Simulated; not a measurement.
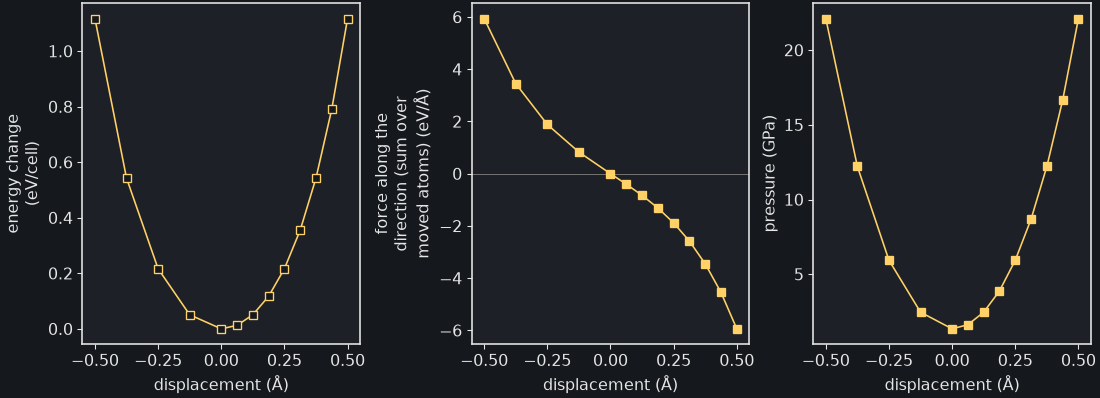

Plotted: energy change, force along the direction (sum over moved atoms) and pressure against displacement for InRh, space group Pm-3m (No. 221).

Starting cell:
```xyz
2
Lattice="3.1960 0.0000 0.0000 0.0000 3.1960 0.0000 0.0000 0.0000 3.1960" Properties=species:S:1:pos:R:3 pbc="T T T"
In    1.5980    1.5980    1.5980
Rh    0.0000    0.0000    0.0000
```

Method: all atoms of one element of a crystal moved along a line, all else fixed, by plane-wave density functional theory with PAW datasets, free energies less that of the undisturbed cell, pressure positive in compression; scalar-relativistic. Level: r2SCAN, no spin polarisation.

wave cutoff 500 eV; k mesh 16×16×16; occupations Gaussian; smearing width 0.15 eV; k shift (0, 0, 0) (mesh steps); start as given; moved element In; direction (−0.5774, −0.5774, −0.5774) (Cartesian unit vector).

The points at displacement −0.375, −0.125, 0.25 and 0.5 follow from computed ones by symmetry.

Is the given structure stable along this path?

Answer. Yes: the energy rises on both sides of the starting structure, which is therefore a minimum along this path.

What does the force along the direction (sum over moved atoms) do across the range?

Answer. It falls from 5.9 eV/Å at displacement −0.5000 Å to −5.9 eV/Å at 0.5000 Å, and changes sign near 0.00 Å.

How does the pressure vary with displacement?

Answer. It goes from 22.1 GPa at displacement −0.5000 Å to 22.1 GPa at 0.5000 Å, not monotonically, with a low of 1.3 GPa at 0.0000 Å.

What does the calculation give for the harmonic force constant k (E = k x²/2 near the start)?

Answer. 6.34 eV/Å².

Keep in mind: reference crystal is not relaxed.

Time and hardware: 9 of the runs behind this (r2SCAN single point; inputs of 2 atoms) needed 12 to 38 s of wall time each (median 27 s), on one thread of Arm Neoverse V1 or virtual AMD Turin (Zen 5). Launch command: `dft run input.yaml --threads 1 --pin off --max-ram 2560MiB --backend cpu --events-out ev --progress --plain --runs-dir out`. The hosts were shared, and the program was a development build.
